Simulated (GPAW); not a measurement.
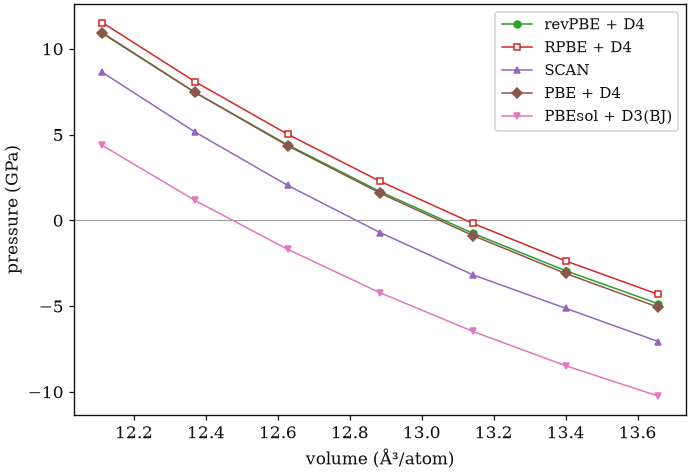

Caption: Pressure against volume, with one curve for each functional, for Cu₂O (space group Pn-3m).

Settings that differ: revPBE + D4: potentials GPAW-PAW-data-sets-(gpaw-data-1.2.1); RPBE + D4: potentials GPAW-PAW-data-sets-(gpaw-data-1.2.1); SCAN: potentials GPAW-PAW-data-sets-(gpaw-data-1.2.1); PBE + D4: potentials GPAW-PAW-data-sets-(gpaw-data-1.2.1); PBEsol + D3(BJ): potentials PAW-data-sets-made-by gpaw-setup-for-the-functional.

The fitted equilibrium volumes, smallest first, are PBEsol + D3(BJ) 12.535, SCAN 12.893, PBE + D4 13.117, revPBE + D4 13.129, RPBE + D4 13.194 Å³/atom. The fitted bulk moduli, smallest first, are RPBE + D4 117.0, revPBE + D4 118.9, PBE + D4 121.3, SCAN 128.4, PBEsol + D3(BJ) 137.2 GPa. For revPBE + D4, the pressure falls from 10.90 GPa at volume 12.11 Å³/atom to −4.87 GPa at 13.66 Å³/atom, and changes sign near 13.06 Å³/atom. For RPBE + D4, the pressure falls from 11.53 GPa at volume 12.11 Å³/atom to −4.32 GPa at 13.66 Å³/atom, and changes sign near 13.12 Å³/atom. For SCAN, the pressure falls from 8.63 GPa at volume 12.11 Å³/atom to −7.07 GPa at 13.66 Å³/atom, and changes sign near 12.82 Å³/atom.

Computed with GPAW 26.7.0: PAW DFT in plane waves, on a grid or in atomic orbitals, no spin polarisation; energies at scaled volumes of the given cell, shape and fractions fixed, counted from the fit's minimum, third-order Birch-Murnaghan fit. All runs: no spin polarisation.

```json
{"setting": "k mesh", "value": "5×5×5"}
{"setting": "occupations", "value": "Fermi–Dirac"}
{"setting": "smearing width", "value": "0.05 eV"}
{"setting": "wave cutoff", "value": "800 eV"}
```

Caveats: the fit and the printed pressures may not fully agree, or the minimum may lie near the end of the range (SCAN).

Wall-clock times with 6 atoms in the input: PBEsol+D3(BJ) equation of state, 2.7 min; PBE+D4 equation of state, 2.8 min; revPBE+D4 equation of state, 2.9 min; RPBE+D4 equation of state, 2.9 min; SCAN equation of state, 7.6 min. They ran on one thread of AMD EPYC 9R14 (Zen 4) or Intel Xeon 6975P-C (Granite Rapids). The times give a sense of scale, and aren't a controlled comparison. The hosts were shared with other jobs.
